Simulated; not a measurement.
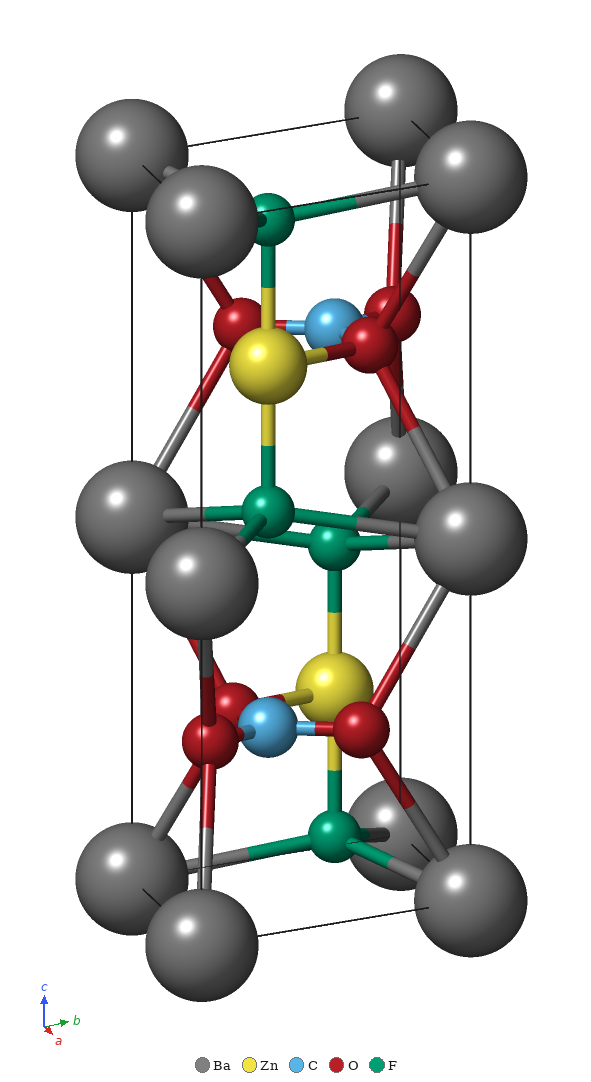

A ball-and-stick rendering, viewed slightly off an axis. The lines enclose the conventional unit cell; boundary atoms appear with their images.

Unit-cell dimensions: a = 4.92 Å, b = 4.92 Å, c = 10.13 Å, α = 90.00°, β = 90.00°, γ = 120.00°.

The composition is BaZnCO3F2.

Q: Identify the space group.

A: P6_3/m (No. 176), with Ba on 2b, Zn on 2c, C on 2d, O on 6h and F on 4f.

Q: What are the neighbours of C?

A: Three O in a trigonal planar arrangement at about 1.3 Å.

Q: What kind of network do the bonds form?

A: With all bonds counted the structure is a three-dimensional framework. Leaving out the bonds to Ba, what remains is ZnCO3F2 layers parallel to (001).

Provenance: a structure listed in the Materials Project. The atoms were relaxed in a fixed cell with DFT, PBE, plane-wave PAW, scalar-relativistic.

The run behind this (16 atoms in its input) took 31 s of wall time on one thread of Arm Neoverse V2. The host was shared with other jobs. The program was a development build.
